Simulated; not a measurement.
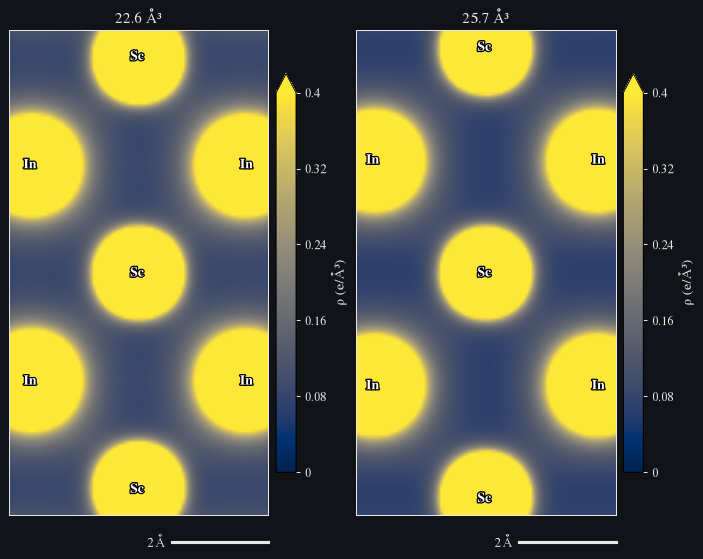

ScIn$_{3}$. The valence electron density of cells scaled evenly to different volumes (given per atom above each panel), on the (100) plane of each (indices in the axes of the cell below), at one length scale and on one colour scale.

These are results of DFT PBE, scalar-relativistic, plane waves, PAW, not measurements.

The largest cell:

```cif
data_structure
_symmetry_space_group_name_H-M 'P 1'
_symmetry_Int_Tables_number 1
_cell_length_a 4.6836
_cell_length_b 4.6836
_cell_length_c 4.6836
_cell_angle_alpha 90.000
_cell_angle_beta 90.000
_cell_angle_gamma 90.000
_cell_volume 102.74
loop_
_atom_site_label
_atom_site_type_symbol
_atom_site_fract_x
_atom_site_fract_y
_atom_site_fract_z
_atom_site_occupancy
Sc1 Sc 0.00000 0.00000 0.00000 1
In1 In 0.00000 0.50000 0.50000 1
In2 In 0.50000 0.00000 0.50000 1
In3 In 0.50000 0.50000 0.00000 1
```

| volume (Å³/atom) | Sc–In contact in the plane (Å) | ρ at its midpoint (e/Å³) | pressure (GPa) | 
| --- | --- | --- | --- |
| 22.65 | 3.176 | 0.145 | 1.8 | 
| 23.35 | 3.208 | ? | ? | 
| 25.69 | 3.312 | 0.121 | −4.3 | 

What values belong in the row with question marks?

Answer. Over the known rows ln ρ falls by 1.33 per Å of Sc–In distance (the line through the two), which gives 0.139 e/Å³ at 3.208 Å; the calculation gives 0.139 e/Å³. For the pressure, a straight line in volume between the neighbouring rows gives 0.4 GPa; the calculation gives 0.0, lower because pressure rises ever faster on compression.

Wall-clock times with 4 atoms in the input: PBE single point (2 runs), 11 to 12 s each; PBE cell relaxation, 47 s. They ran on one thread of Arm Neoverse V1. Launch command: `dft run input.yaml --threads 1 --pin off --max-ram 2560MiB --backend cpu --events-out ev --progress --plain --runs-dir out`. Each time covers all that its run computed. The hosts were shared, and the program was a development build.
